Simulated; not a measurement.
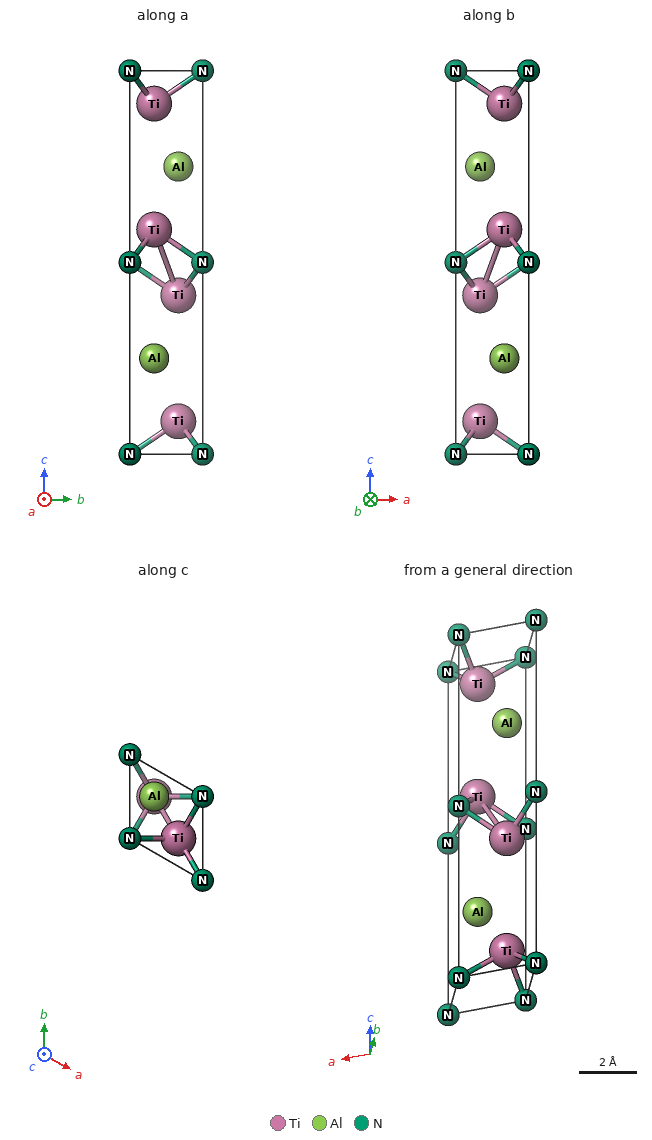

The image is a ball-and-stick drawing of a crystal, viewed along the a axis, along the b axis, along the c axis and from a general direction. One conventional unit cell is framed, with atoms on its boundary repeated.

Lattice: a = 2.98 Å, b = 2.98 Å, c = 13.62 Å, α = 90.00°, β = 90.00°, γ = 120.00°.

Work out the formula from the picture.

Answer. Ti2AlN. The cell holds 4 Ti, 2 Al, 2 N, counting shared atoms by their share.

Space group?

Answer. P6_3/mmc (No. 194), with Ti on 4f, Al on 2d and N on 2a.

Its origin is a structure listed in the Materials Project. Earlier steps of the study, as a rule a relaxation of our own, may have changed the cell and positions, so they can lie some per cent off the listed ones. An electronic-structure calculation with the program was run on it.

A run of the PBE single point behind this (8 atoms in its input) took 17 s (wall time) on 2 threads of Intel Xeon at 2.5 GHz (Skylake/Cascade Lake), with a peak memory of 0.52 GiB. The host was shared with other jobs. The program was a development build.
